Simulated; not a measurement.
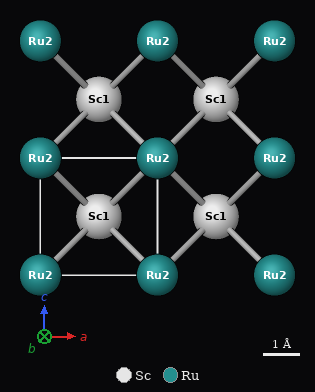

Starting structure of crystalline ScRu (a generated structure, set up in Pm-3m). The picture is a ball-and-stick view of the cell of the calculation, repeated 2 × 1 × 2 with one cell outlined, seen along the b axis.

Case: Ir → Ru on all its sites, cell and atoms relaxed.

All numbers below come from DFT PBE, scalar-relativistic, plane waves, PAW.

The input:
```yaml
crystal:
  lattice:
    - [3.264287674, 0.0, 0.0]
    - [0.0, 3.264287674, 0.0]
    - [0.0, 0.0, 3.264287674]
  atoms:
    - { symbol: Sc, position: [0.5, 0.5, 0.5] }
    - { symbol: Ru, position: [0.0, 0.0, 0.0] }
basis:
  ecutwfc: 420
kpoints:
  mp_grid: { grid: [14, 14, 14] }
hamiltonian:
  xc: pbe
scf:
  occupations: { method: gaussian, width: 0.1 }
output:
  forces: true
  stress: true
  eigenvalues: true
relax:
  adjacent_minimum: "off"
  f_tol: 0.01
  max_steps: 60
  cell: { stress_tol: 0.1 }
```

Q: What does the optimiser find from here?

A: The energy falls by 17.5 meV per atom in 2 accepted moves (4 points after the start). All forces vanish by symmetry, so only the cell relaxes. Pressure: −6.37 GPa at the start and 0.00 GPa at the end. The line search rejected the trial step at point 1 of the run. The SCF was repeated once at an unchanged geometry on a basis and grid sized afresh for the cell, which shifted the energy by 0.3 meV per atom at most. No atom moves by more than 0.005 Å relative to the cell. Cell: a = b = c 3.264 → 3.211 Å (−1.6 %). Volume −4.9 %. Among the contacts that change: Sc1–Sc1 3.264 → 3.211 Å, Sc1–Ru2 2.827 → 2.780 Å. The space group stays Pm-3m (No. 221).

The end point in the same view:

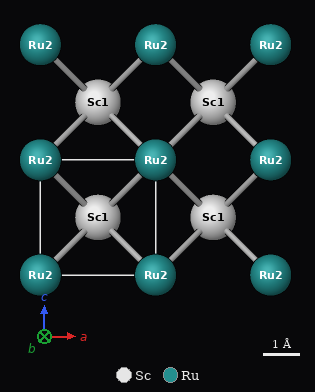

Timing: the PBE cell relaxation behind this (2 atoms in its input) needed 16 s of wall time on one thread (processor not recorded). The program was a development build.
